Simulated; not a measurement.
Input

```
crystal:
  lattice:
    - [3.2790867922, 0.0, 0.0]
    - [-1.6395433961, 2.8397724632, 0.0]
    - [0.0, 0.0, 5.2928719384]
  atoms:
    - { symbol: Zn, position: [0.3138157042, 0.6666666667, 0.0024999806] }
    - { symbol: Zn, position: [0.6861842958, 0.3333333333, 0.5004617812] }
    - { symbol: O, position: [0.3489997766, 0.6666666667, 0.3619147179] }
    - { symbol: O, position: [0.6510002234, 0.3333333333, 0.8993235203] }
basis:
  ecutwfc: 520.0
kpoints:
  mp_grid: { grid: [9, 9, 6] }
hamiltonian:
  xc: pbe
scf:
  occupations: { method: gaussian, width: 0.05 }
output:
  forces: true
  stress: true
  eigenvalues: true
  write_density: true
  write_potential: true
  elf: true
  volumetric_format: npy
```

Run with:

```sh
dft run input.yaml --threads 1 --pin off --max-ram 2048MiB --backend cpu --events-out ev --progress --plain --runs-dir out
```

Below, planes, directions and counts refer to the conventional cell (a = 3.28 Å, b = 3.28 Å, c = 5.29 Å, α = 90.00°, β = 90.00°, γ = 120.00°).

Space group P1; not relaxed (largest force 1.7 eV/Å).

All numbers below come from DFT PBE, scalar-relativistic, plane waves, PAW.

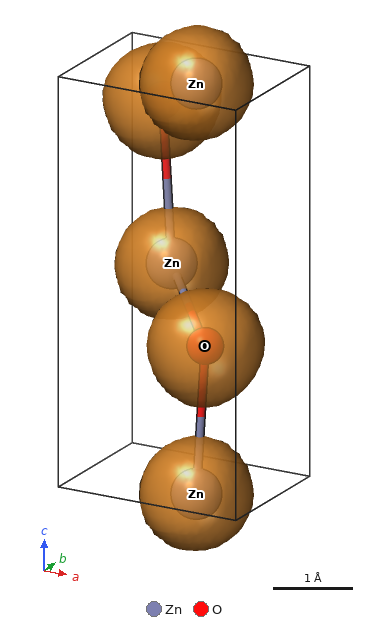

ZnO. Isosurface of the valence electron density at 1 e/Å³ (orange), seen slightly off an axis. Sticks mark near contacts.

The density is the valence pseudo-density of a PAW calculation; it isn't the true density close to the nuclei.

**Which contacts does the surface bridge?**

At this value the density breaks into separate islands; it holds about 70 % of the electrons treated as valence. It bridges none of the near contacts. It is pinched off along the shortest Zn–O (1.91 Å), Zn–O (1.96 Å), Zn–O (2.02 Å) and Zn–O (2.11 Å) contacts. On the grid the lowest density along these lines, outside the cores, is 0.69 e/Å³ (Zn–O, 1.91 Å), 0.61 e/Å³ (Zn–O, 1.96 Å), 0.54 e/Å³ (Zn–O, 2.02 Å) and 0.42 e/Å³ (Zn–O, 2.11 Å).

**Metal or insulator at this level of theory?**

It is gapped, with a Kohn–Sham gap of 0.63 eV at the computed k-points (the band edges may lie off the mesh, which would make the gap smaller).

The PBE single point behind this (4 atoms in its input) needed 19 s (wall time) on one thread of Intel Xeon 6975P-C (Granite Rapids), with a peak memory of 0.65 GiB. The host was shared with other jobs. The program was a development build.
